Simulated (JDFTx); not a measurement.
**Energy of K$_{2}$S along an even scaling of the cell**

System: K$_{2}$S (3 atoms in the cell).
Method: Kohn-Sham DFT of a periodic cell, PBEsol, PseudoDojo-SR-PBEsol-0.4.1-standard, no spin polarisation (JDFTx 1.7.0 (patched build)).

The 7 runs differ only in the geometry, by an even scaling of the cell at fixed fractional positions. The structure derives from a Materials Project entry.

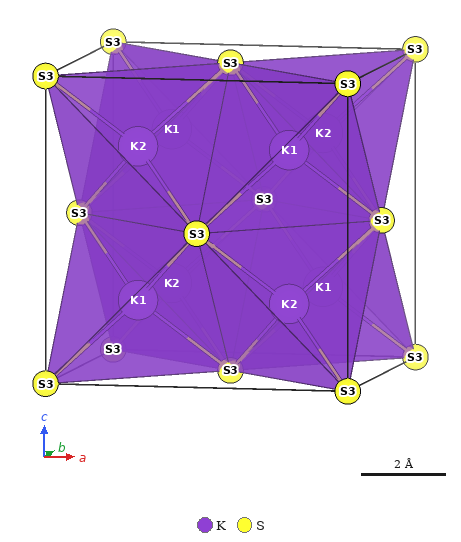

Figure 1. The structure of run 4 (polyhedral view of the cell 4 times as large as that of the calculation, set on its symmetry axes, seen slightly off an axis; polyhedra are completed across the faces of the cell; atoms are numbered from 1 in the order of the input). An atom can appear more than once, as a periodic image.

### Input of run 4
```
lattice \
    0.0000000000     7.0051003424     7.0051003424 \
    7.0051003424     0.0000000000     7.0051003424 \
    7.0051003424     7.0051003424     0.0000000000
coords-type Lattice
ion K      0.2500000000     0.2500000000     0.2500000000 1
ion K      0.7500000000     0.7500000000     0.7500000000 1
ion S      0.0000000000     0.0000000000     0.0000000000 1

ion-species pseudo/K.upf
ion-species pseudo/S.upf
elec-cutoff 37 296
elec-ex-corr gga-PBEsol
kpoint-folding 6 6 6
elec-smearing Fermi 0.0018374661
elec-n-bands 18
electronic-SCF nIterations 100 energyDiffThreshold 1e-09
electronic-minimize nIterations 30 energyDiffThreshold 1e-7
forces-output-coords Cartesian

dump-name run.$VAR
dump End Ecomponents EigStats BandEigs Kpoints Forces Stress ElecDensity Dtot KEdensity
```

Command:
```bash
jdftx -c 1 -i K2S.in -o K2S.out
```

Run 2 differs from it as follows:
```diff
-    0.0000000000     7.0051003424     7.0051003424 \
-    7.0051003424     0.0000000000     7.0051003424 \
-    7.0051003424     7.0051003424     0.0000000000
+    0.0000000000     6.9104252185     6.9104252185 \
+    6.9104252185     0.0000000000     6.9104252185 \
+    6.9104252185     6.9104252185     0.0000000000
```

### Results, with one run withheld

```tsv
run	volume per atom (Å³)	free energy per atom, from the lowest run given (meV)	pressure (GPa)	gap on the mesh (eV)
1	31.921	1.60	0.64	2.42
2	32.601	?	?	?
3	33.280	0.00	−0.23	2.32
4	33.959	1.77	−0.60	2.27
5	34.638	5.00	−0.93	2.23
6	35.317	9.55	−1.22	2.18
7	35.997	15.28	−1.48	2.14
```

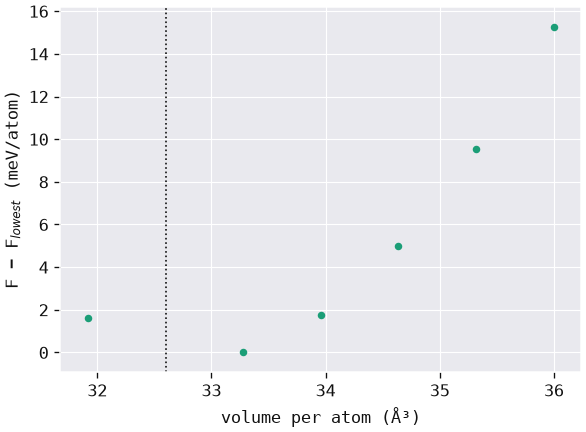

Figure 2. Free energy per atom of the runs given; the dotted line marks run 2.

Estimate the energy of run 2 from the others.

A cubic polynomial in V^(−2/3) (the Birch–Murnaghan form), fitted to the 6 runs given, misses them by under 0.01 meV per atom. With x = V^(−2/3) − 0.09502 Å⁻², it reads F = 2.4974 − 2314.1 x + 4.7895e+05 x² + 1.1416e+06 x³ (meV per atom). At run 2 it gives −0.12 meV per atom, and the run itself gives −0.12. The slope of the fit gives a pressure −dF/dV of 0.18 GPa there, and the run prints 0.18 GPa. The fit has its minimum at 32.890 Å³ per atom, where V d²F/dV² gives 20 GPa: the bulk modulus at this level, since symmetry fixes the shape and the positions. The gap on the mesh goes, without turning, from 2.42 eV in run 1 to 2.14 eV in run 7; run 2 has 2.37 eV. These are gaps of this functional on this mesh, which can miss the band edges; they aren't the measured gap.

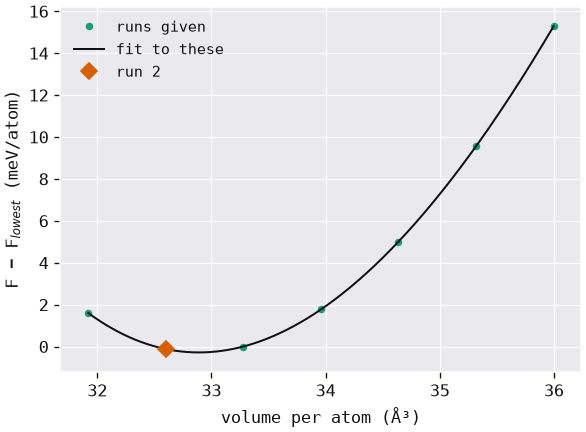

Figure 3. The fit and the withheld run.

### Some lines of the output (run 2)
```
[...]
unit cell volume = 660.001
     Etot =      -67.1126242975053344
        F =      -67.1126242975057323
	HOMO-LUMO gap: +0.087052
	Optical gap  : +0.095789 at state 0 ( [ +0.000000 +0.000000 +0.000000 ] spin 0 )
```

Notes on the run: WARNING: large normalization error in atomic orbital 2s (integral: 0.981092).

Run times: 7 timed runs behind this (PBEsol equation of state; inputs of 3 atoms) took 89 s to 1.9 min of wall time each (median 97 s), on one thread of Intel Xeon 6975P-C (Granite Rapids). The hosts were shared with other jobs, which can slow a run.
